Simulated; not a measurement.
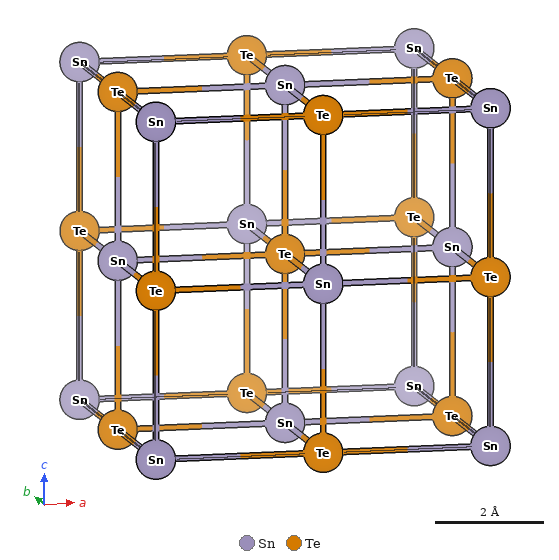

This ball-and-stick model is shown slightly off an axis. One conventional unit cell is framed, with atoms on its boundary repeated. Cell: a = 6.41 Å, b = 6.41 Å, c = 6.41 Å, α = 90.00°, β = 90.00°, γ = 90.00°.

The structure comes from a structure as deposited in the Crystallography Open Database. Earlier steps of the study may have refined or changed the cell and positions. It went into a calculation with the program.

Q: In words:

A: It has the composition SnTe. It takes space group Fm-3m (No. 225) on a face-centred cubic lattice. The prototype is rock salt (NaCl type). There are 8 atoms in the cell: 4 Sn, 4 Te. Each Sn has six Te in an octahedral arrangement at about 3.2 Å. Each Te atom is coordinated by six Sn in an octahedral arrangement at about 3.2 Å. The bonds build a three-dimensional framework.

Theory: DFT LDA, scalar-relativistic, plane waves, PAW. Numerical settings: a 420 eV plane-wave basis, k-points about 0.17 Å⁻¹ apart, Gaussian smearing of 0.01 eV, no spin polarisation.

Q: What is the band gap, if any?

A: A semiconductor at this level, with a gap of 0.04 eV, direct.

Q: How are the electrons shared out in a Bader analysis?

A: Sn +0.61 e; Te -0.61 e.

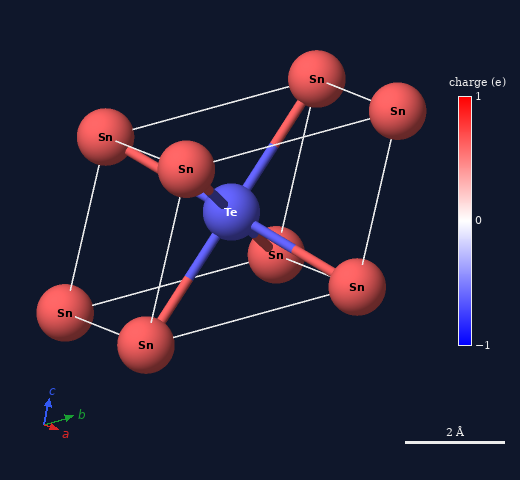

The atoms coloured by those charges. The run's cell of 2 atoms is drawn, so axes and origin can differ from the first picture.

Q: Is the structure in equilibrium?

A: No. All forces vanish to within 0.01 eV/Å. The pressure is -3.5 GPa, so the cell would contract.

Time and hardware: a run of the LDA single point behind this (2 atoms in its input) took 21 s (wall time) on one thread of Arm Neoverse V2. Launch command: `dft run input.yaml --threads 1 --pin off --max-ram 2560MiB --backend cpu --events-out ev --progress --plain --runs-dir out`. The host was shared, and the program was a development build.
